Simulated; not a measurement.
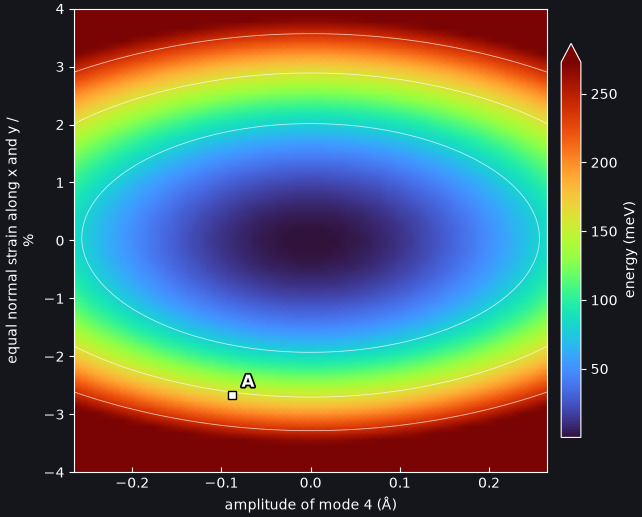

Te₂W (P-3m1, No. 164; 6 atoms in the cell). 
- The energy is mapped over a normal mode and a strain (zone-centre modes of the 6-atom cell of this scan) (x along [1 0 0], y along [1 2 0], z along [0 0 1] of the conventional cell).
- The first coordinate is: amplitude of mode 4 (28 cm⁻¹), largest displacement in the unstrained cell; the second: equal normal strain along x and y.
- Nothing is relaxed (the pattern is fixed in fractional coordinates).
- The scan uses a 7 × 7 grid; 28 points were computed and 21 follow by symmetry.
- Points are written as (first, second).
- All energies are given in meV per cell relative to the lowest grid point.
- All numbers below come from DFT PBE+D3(BJ), scalar-relativistic, plane waves, PAW. Settings: cutoff 420 eV, k-mesh 9×9×2 in the order of the run's cell vectors, gaussian smearing 0.05 eV, no spin polarisation.

In the figure: a smooth colour map with a few white contour lines, one colour for all values above the top of the scale, the point A. Between grid points the surface is interpolated.

> Which way does the force act at A, and how strong is it?

A, at (−0.088 Å, −2.67 %), is not a stationary point. The computed force is 240 meV for each Å towards larger values of the first coordinate and 122 meV for each 1 % towards larger values of the second coordinate.

PAW datasets: the set soft_1.

Cost: the run behind this (6 atoms in its input) needed 14 min of wall time on 2 threads of Arm Neoverse N1. Launch command: `dft run input.yaml --threads 2 --pin off --max-ram 4096MiB --backend cpu --events-out ev --progress --plain --runs-dir out`. The host was shared, so the time is rough. The program was a development build.
